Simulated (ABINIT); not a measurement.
**Run report: MgI2, optical-spectrum calculation (part 2 of 2)**

The same run, continued: MgI2 (3 atoms in the cell); Kohn-Sham DFT of a periodic cell, LDA, PseudoDojo NC SR LDA v0.4.1 standard, no spin polarisation (ABINIT 10.8.3); cutoff 1088.46 eV, 8×8×4 k-mesh, fixed occupations. The structure derives from an entry of the Crystallography Open Database.

Geometry of the input (Å; fractional positions):
```
4.1400  0.0000  0.0000
-2.0700  3.5853  0.0000
0.0000  0.0000  6.8800
I  0.6667  0.3333  0.7500
I  0.3333  0.6667  0.2500
Mg 0.0000  0.0000  0.0000
```

Output, continued
```
--- !ResultsGS
iteration_state: {dtset: 1, }
comment   : Summary of ground state results
lattice_vectors:
- [  7.8234662,   0.0000000,   0.0000000, ]
- [ -3.9117331,   6.7753204,   0.0000000, ]
- [  0.0000000,   0.0000000,  13.0013157, ]
lattice_lengths: [   7.82347,    7.82347,   13.00132, ]
lattice_angles: [ 90.000,  90.000, 120.000, ] # degrees, (23, 13, 12)
lattice_volume:   6.8915411E+02
convergence: {deltae:  4.121E-13, res2:  1.896E-13, residm:  8.268E-18, diffor: null, }
etotal    :  -8.54259361E+01
entropy   :   0.00000000E+00
fermie    :   5.02261941E-02
cartesian_stress_tensor: # hartree/bohr^3
- [  6.18736562E-05,   0.00000000E+00,   0.00000000E+00, ]
- [  0.00000000E+00,   6.18736561E-05,   0.00000000E+00, ]
- [  0.00000000E+00,   0.00000000E+00,   8.09528889E-05, ]
pressure_GPa:  -2.0075E+00
xred      :
- [  6.6667E-01,   3.3333E-01,   7.5000E-01,  I]
- [  3.3333E-01,   6.6667E-01,   2.5000E-01,  I]
- [  0.0000E+00,   0.0000E+00,   0.0000E+00, Mg]
cartesian_forces: # hartree/bohr
- [  2.86812900E-29,  -2.31828107E-29,   7.13381672E-03, ]
- [ -2.29450320E-29,   2.64946408E-29,  -7.13381672E-03, ]
- [ -5.73625801E-30,  -3.31183010E-30,  -0.00000000E+00, ]
force_length_stats: {min:   6.62366021E-30, max:   7.13381672E-03, mean:   4.75587781E-03, }
...

 Integrated electronic density in atomic spheres:
 ------------------------------------------------
 Atom  Sphere_radius  Integrated_density
    1        2.00000          2.89747610
    2        2.00000          2.89747610
    3        2.00000          8.23682408
================================================================================

 ----iterations are completed or convergence reached----

 Mean square residual over all n,k,spin=   27.911E-19; max=  82.682E-19
 reduced coordinates (array xred) for    3 atoms
       0.666666666667      0.333333333333      0.750000000000
       0.333333333333      0.666666666667      0.250000000000
       0.000000000000      0.000000000000      0.000000000000
 rms dE/dt=  4.3722E-02; max dE/dt=  9.2749E-02; dE/dt below (all hartree)
    1      -0.000000000000      0.000000000000     -0.092749003566
    2       0.000000000000     -0.000000000000      0.092749003566
    3       0.000000000000      0.000000000000      0.000000000000

 cartesian coordinates (angstrom) at end:
    1      2.06999999860874     1.19511505642919     5.15999999648936
    2      0.00000000000000     2.39023011285839     1.71999999882978
    3      0.00000000000000     0.00000000000000     0.00000000000000

 cartesian forces (hartree/bohr) at end:
    1      0.00000000000000    -0.00000000000000     0.00713381671819
    2     -0.00000000000000     0.00000000000000    -0.00713381671819
    3     -0.00000000000000    -0.00000000000000    -0.00000000000000
 frms,max,avg= 3.3629135E-03 7.1338167E-03   0.000E+00  0.000E+00  0.000E+00 h/b

 cartesian forces (eV/Angstrom) at end:
    1      0.00000000000000    -0.00000000000000     0.36683560489511
    2     -0.00000000000000     0.00000000000000    -0.36683560489511
    3     -0.00000000000000    -0.00000000000000    -0.00000000000000
 frms,max,avg= 1.7292796E-01 3.6683560E-01   0.000E+00  0.000E+00  0.000E+00 e/A
 length scales=  1.000000000000  1.000000000000  1.000000000000 bohr
              =  0.529177210544  0.529177210544  0.529177210544 angstroms
 Fermi (or HOMO) energy (hartree) =   0.05023   Average Vxc (hartree)=  -0.31924
 Eigenvalues (hartree) for nkpt=  30  k points:
 kpt#   1, nband= 12, wtk=  0.00781, kpt=  0.0000  0.0000  0.1250 (reduced coord)
  -2.69125   -1.49335   -1.49335   -1.49318   -0.39434   -0.37130   -0.07986    0.03780
   0.03780    0.04182    0.05023    0.05023
 prteigrs : prtvol=0 or 1, do not print more k-points.

--- !EnergyTerms
iteration_state     : {dtset: 1, }
comment             : Components of total free energy in Hartree
kinetic             :  4.00770693431347E+01
hartree             :  3.07446209268199E+01
xc                  : -1.56490611906641E+01
Ewald energy        : -4.11460405788876E+01
psp_core            :  1.51871141466310E+00
local_psp           : -8.68625807672756E+01
non_local_psp       : -1.41086552927475E+01
total_energy        : -8.54259361449573E+01
total_energy_eV     : -2.32455814386494E+03
band_energy         : -1.59317122833467E+01
...

 Cartesian components of stress tensor (hartree/bohr^3)
  sigma(1 1)=  6.18736562E-05  sigma(3 2)=  0.00000000E+00
  sigma(2 2)=  6.18736561E-05  sigma(3 1)=  0.00000000E+00
  sigma(3 3)=  8.09528889E-05  sigma(2 1)=  0.00000000E+00

-Cartesian components of stress tensor (GPa)         [Pressure= -2.0075E+00 GPa]
- sigma(1 1)=  1.82038581E+00  sigma(3 2)=  0.00000000E+00
- sigma(2 2)=  1.82038581E+00  sigma(3 1)=  0.00000000E+00
- sigma(3 3)=  2.38171622E+00  sigma(2 1)=  0.00000000E+00

================================================================================
== DATASET  2 ==================================================================

--- !DatasetInfo
iteration_state: {dtset: 2, }
dimensions: {natom: 3, nkpt: 30, mband: 24, nsppol: 1, nspinor: 1, nspden: 1, mpw: 8348, }
cutoff_energies: {ecut:  40.0, pawecutdg:  -1.0, }
electrons: {nelect:   2.40000000E+01, charge:   0.00000000E+00, occopt:   1.00000000E+00, tsmear:   1.00000000E-02, }
meta: {optdriver: 0, ionmov: 0, optcell: 0, iscf: -2, paral_kgb: 0, }
...

 mkfilename : getden/=0, take file _DEN from output of DATASET   1.

 Exchange-correlation functional for the present dataset will be:
  LDA: Perdew-Wang 92 LSD fit to Ceperley-Alder data - ixc=7
  J.P.Perdew and Y.Wang, PRB 45, 13244 (1992)

 Real(R)+Recip(G) space primitive vectors, cartesian coordinates (Bohr,Bohr^-1):
 R(1)=  7.8234662  0.0000000  0.0000000  G(1)=  0.1278206  0.0737972  0.0000000
 R(2)= -3.9117331  6.7753204  0.0000000  G(2)=  0.0000000  0.1475945  0.0000000
 R(3)=  0.0000000  0.0000000 13.0013157  G(3)=  0.0000000  0.0000000  0.0769153
 Unit cell volume ucvol=  6.8915411E+02 bohr^3
 Angles (23,13,12)=  9.00000000E+01  9.00000000E+01  1.20000000E+02 degrees

 getcut: wavevector=  0.0000  0.0000  0.0000  ngfft=  48  48  80
         ecut(hartree)=     40.000   => boxcut(ratio)=   2.15500
--------------------------------------------------------------------------------

================================================================================
 Non-SCF case, kpt    1 (  0.00000  0.00000  0.12500), residuals and eigenvalues=
  4.71E-13  3.61E-13  2.54E-13  2.50E-13  3.67E-13  3.32E-13  8.27E-13  8.87E-13
  6.86E-13  8.05E-13  4.07E-13  6.82E-13  1.25E-13  2.49E-13  4.65E-13  6.09E-13
  2.55E-13  3.70E-13  7.68E-13  8.17E-13  1.80E-12  9.29E-12  3.17E-06  2.72E-08
 -2.6912E+00 -1.4934E+00 -1.4934E+00 -1.4932E+00 -3.9434E-01 -3.7130E-01
 -7.9855E-02  3.7802E-02  3.7802E-02  4.1816E-02  5.0226E-02  5.0226E-02
  1.8124E-01  2.2377E-01  2.9742E-01  2.9742E-01  3.2416E-01  3.5248E-01
  3.5248E-01  3.9358E-01  4.0671E-01  4.0671E-01  4.4322E-01  4.4729E-01
 prteigrs : prtvol=0 or 1, do not print more k-points.

--- !ResultsGS
iteration_state: {dtset: 2, }
comment   : Summary of ground state results
lattice_vectors:
- [  7.8234662,   0.0000000,   0.0000000, ]
- [ -3.9117331,   6.7753204,   0.0000000, ]
- [  0.0000000,   0.0000000,  13.0013157, ]
lattice_lengths: [   7.82347,    7.82347,   13.00132, ]
lattice_angles: [ 90.000,  90.000, 120.000, ] # degrees, (23, 13, 12)
lattice_volume:   6.8915411E+02
convergence: {deltae:  0.000E+00, res2:  0.000E+00, residm:  9.989E-13, diffor:  0.000E+00, }
etotal    :  -8.54259361E+01
entropy   :   0.00000000E+00
fermie    :   5.02261941E-02
cartesian_stress_tensor: null
pressure_GPa: null
xred      :
- [  6.6667E-01,   3.3333E-01,   7.5000E-01,  I]
- [  3.3333E-01,   6.6667E-01,   2.5000E-01,  I]
- [  0.0000E+00,   0.0000E+00,   0.0000E+00, Mg]
cartesian_forces: null
force_length_stats: {min: null, max: null, mean: null, }
...

 Integrated electronic density in atomic spheres:
 ------------------------------------------------
 Atom  Sphere_radius  Integrated_density
    1        2.00000          2.89747610
    2        2.00000          2.89747610
    3        2.00000          8.23682408
================================================================================

 ----iterations are completed or convergence reached----

 Mean square residual over all n,k,spin=   44.050E-14; max=  99.886E-14
 reduced coordinates (array xred) for    3 atoms
       0.666666666667      0.333333333333      0.750000000000
       0.333333333333      0.666666666667      0.250000000000
       0.000000000000      0.000000000000      0.000000000000

 cartesian coordinates (angstrom) at end:
    1      2.06999999860874     1.19511505642919     5.15999999648936
    2      0.00000000000000     2.39023011285839     1.71999999882978
    3      0.00000000000000     0.00000000000000     0.00000000000000
 length scales=  1.000000000000  1.000000000000  1.000000000000 bohr
              =  0.529177210544  0.529177210544  0.529177210544 angstroms
 Eigenvalues (hartree) for nkpt=  30  k points:
 kpt#   1, nband= 24, wtk=  0.00781, kpt=  0.0000  0.0000  0.1250 (reduced coord)
  -2.69125   -1.49335   -1.49335   -1.49318   -0.39434   -0.37130   -0.07986    0.03780
   0.03780    0.04182    0.05023    0.05023    0.18124    0.22377    0.29742    0.29742
   0.32416    0.35248    0.35248    0.39358    0.40671    0.40671    0.44322    0.44729
 prteigrs : prtvol=0 or 1, do not print more k-points.

================================================================================
== DATASET  3 ==================================================================

--- !DatasetInfo
iteration_state: {dtset: 3, }
dimensions: {natom: 3, nkpt: 30, mband: 20, nsppol: 1, nspinor: 1, nspden: 1, mpw: 8348, }
cutoff_energies: {ecut:  40.0, pawecutdg:  -1.0, }
electrons: {nelect:   2.40000000E+01, charge:   0.00000000E+00, occopt:   1.00000000E+00, tsmear:   1.00000000E-02, }
meta: {optdriver: 8, wfk_task: 7, }
...

 mkfilename : getwfk/=0, take file _WFK from output of DATASET   2.

 Exchange-correlation functional for the present dataset will be:
  LDA: Perdew-Wang 92 LSD fit to Ceperley-Alder data - ixc=7
  J.P.Perdew and Y.Wang, PRB 45, 13244 (1992)

--------------------------------------------------------------------------------

 Computation of velocity matrix elements (DDK)

 Parameters extracted from the Abinit header:
    ecut:     40.0
    nkpt:    256
    mband:   24
    nsppol:  1
    nspinor: 1
    useylm:  0
    inclvkb: 2
    bmin: 1, bmax: 24
    Computing diagonal and off-diagonal matrix elements
    Between band index bmin: 1, bmax: 24

== END DATASET(S) ==============================================================
================================================================================

 -outvars: echo values of variables after computation  --------
            acell      1.0000000000E+00  1.0000000000E+00  1.0000000000E+00 Bohr
           etotal1    -8.5425936145E+01
           etotal3     0.0000000000E+00
            fcart1     2.8681290039E-29 -2.3182810734E-29  7.1338167182E-03
                      -2.2945032031E-29  2.6494640839E-29 -7.1338167182E-03
                      -5.7362580078E-30 -3.3118301049E-30 -0.0000000000E+00
            fcart3     0.0000000000E+00  0.0000000000E+00  0.0000000000E+00
                       0.0000000000E+00  0.0000000000E+00  0.0000000000E+00
                       0.0000000000E+00  0.0000000000E+00  0.0000000000E+00
            rprim      7.8234661560E+00  0.0000000000E+00  0.0000000000E+00
                      -3.9117330780E+00  6.7753204368E+00  0.0000000000E+00
                       0.0000000000E+00  0.0000000000E+00  1.3001315737E+01
           strten1     6.1873656153E-05  6.1873656116E-05  8.0952888949E-05
                       0.0000000000E+00  0.0000000000E+00  0.0000000000E+00
           strten3     0.0000000000E+00  0.0000000000E+00  0.0000000000E+00
                       0.0000000000E+00  0.0000000000E+00  0.0000000000E+00
           xangst      2.0699999986E+00  1.1951150564E+00  5.1599999965E+00
                       6.9142978109E-18  2.3902301129E+00  1.7199999988E+00
                       0.0000000000E+00  0.0000000000E+00  0.0000000000E+00
             xred      6.6666666667E-01  3.3333333333E-01  7.5000000000E-01
                       3.3333333333E-01  6.6666666667E-01  2.5000000000E-01
                       0.0000000000E+00  0.0000000000E+00  0.0000000000E+00
 Calculation completed.
```

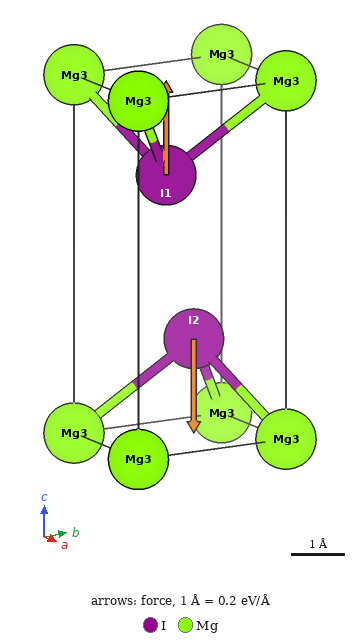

Fig. 1: Forces on the atoms as orange arrows (ball-and-stick view of the cell of the calculation, seen slightly off an axis; atoms are numbered from 1 in the order of the input). The largest act on I1, I2 (0.37 eV/Å). The geometry is not a stationary point of this energy.

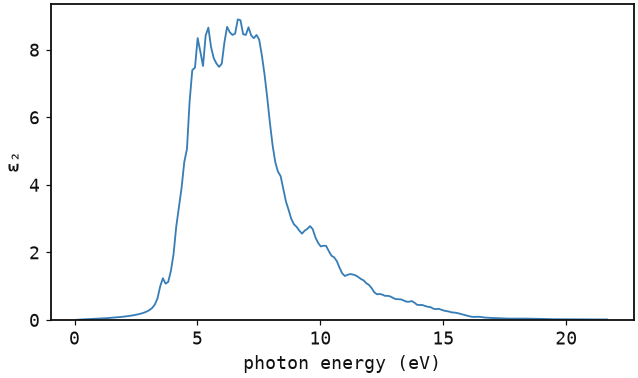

Fig. 2: Imaginary part of the dielectric function (first component that the program prints). The highest peak, 8.9, lies at 6.64 eV.

Summary

| quantity | value |
| --- | --- |
| outcome | converged |
| space group (tolerance 0.01 Å) | P-3m1 (164) |
| electrons treated | 24 |
| free energy | −2324.5581 eV |
| Fermi energy | 1.367 eV |
| pressure | −2.01 GPa |
| largest force (length of the vector) | 0.367 eV/Å |
| hardware | 1 thread of Intel Xeon (Granite Rapids), 176 GiB of memory available, shared host |
| wall time | 2.8 min |
| peak memory | 0.88 GiB |
